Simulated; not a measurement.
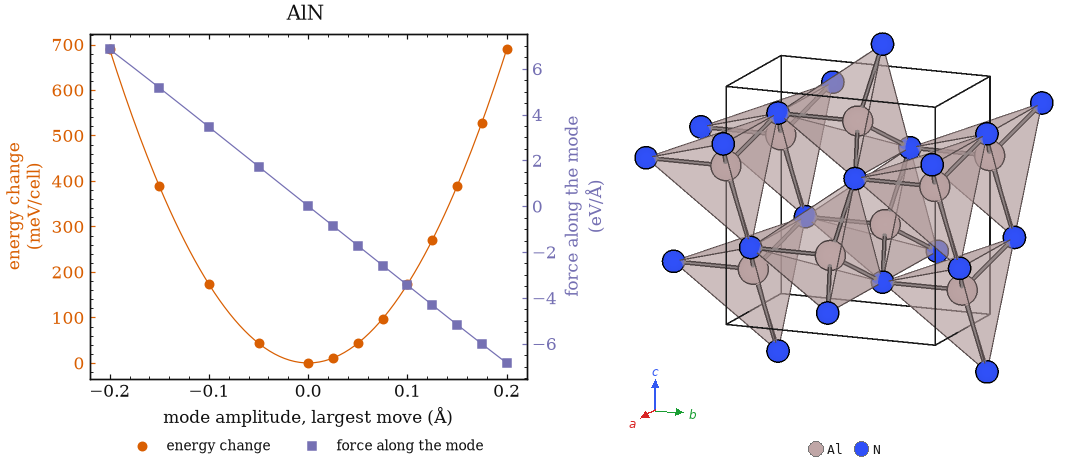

The plot gives the computed energy change and force along the mode against mode amplitude for AlN, space group P6_3mc (No. 186). The cell is drawn beside the plot.

Structure:
```yaml
crystal:
  lattice:
    - [-3.10667, 0.00000, 0.00000]
    - [0.00000, 0.00000, -4.97840]
    - [0.00000, -5.38090, 0.00000]
  atoms:
    - { symbol: Al, position: [0.50000, 0.99831, 0.16667] }
    - { symbol: Al, position: [0.00000, 0.99831, 0.66667] }
    - { symbol: Al, position: [0.00000, 0.49831, 0.33333] }
    - { symbol: Al, position: [0.50000, 0.49831, 0.83333] }
    - { symbol: N, position: [0.50000, 0.61669, 0.16667] }
    - { symbol: N, position: [0.00000, 0.61669, 0.66667] }
    - { symbol: N, position: [0.00000, 0.11669, 0.33333] }
    - { symbol: N, position: [0.50000, 0.11669, 0.83333] }
```

Displacement pattern for amplitude 1 (x, y, z for each atom, in the order of the cell):
```json
{"atom": "Al1", "x": "1.00", "y": "0.00", "z": "0.00"}
{"atom": "Al2", "x": "1.00", "y": "0.00", "z": "0.00"}
{"atom": "Al3", "x": "-1.00", "y": "0.00", "z": "0.00"}
{"atom": "Al4", "x": "-1.00", "y": "0.00", "z": "0.00"}
{"atom": "N5", "x": "-0.88", "y": "0.00", "z": "0.00"}
{"atom": "N6", "x": "-0.88", "y": "0.00", "z": "0.00"}
{"atom": "N7", "x": "0.88", "y": "0.00", "z": "0.00"}
{"atom": "N8", "x": "0.88", "y": "0.00", "z": "0.00"}
```

Computed with an electronic-structure code: a normal mode of the cell frozen into a crystal at growing amplitude, by plane-wave density functional theory with PAW datasets, free energies less that of the undisturbed cell; scalar-relativistic. Level: r2SCAN, no spin polarisation.

- wave cutoff: 500 eV
- k mesh: 8×6×4
- occupations: Gaussian
- smearing width: 0.05 eV
- k shift: (0, 0, 0) (mesh steps)
- start: relaxed

The points at mode amplitude −0.15, −0.05, 0.1 and 0.2 follow from computed ones by symmetry.

### Is the starting structure at a minimum along this coordinate?

Yes: the energy rises on both sides of the starting structure, which is therefore a minimum along this path.

### What does the force along the mode do across the range?

It falls from 6.8 eV/Å at mode amplitude −0.200 Å to −6.8 eV/Å at 0.200 Å, and changes sign near 0.000 Å.

### What does the calculation give for the harmonic force constant k (E = k x²/2 near the start)?

34.6 eV/Å².

### What does the calculation give for the phonon wavenumber?

249 cm⁻¹.

Cost: 9 of the runs behind this (r2SCAN single point; inputs of 8 atoms) took 5.5 to 8 s of wall time each (median 6.5 s), on 2 threads of Intel Xeon 6975P-C (Granite Rapids). Launch command: `dft run input.yaml --threads 2 --pin off --max-ram 5120MiB --backend cpu --events-out ev --progress --plain --runs-dir out`. The hosts were shared, and the program was a development build.
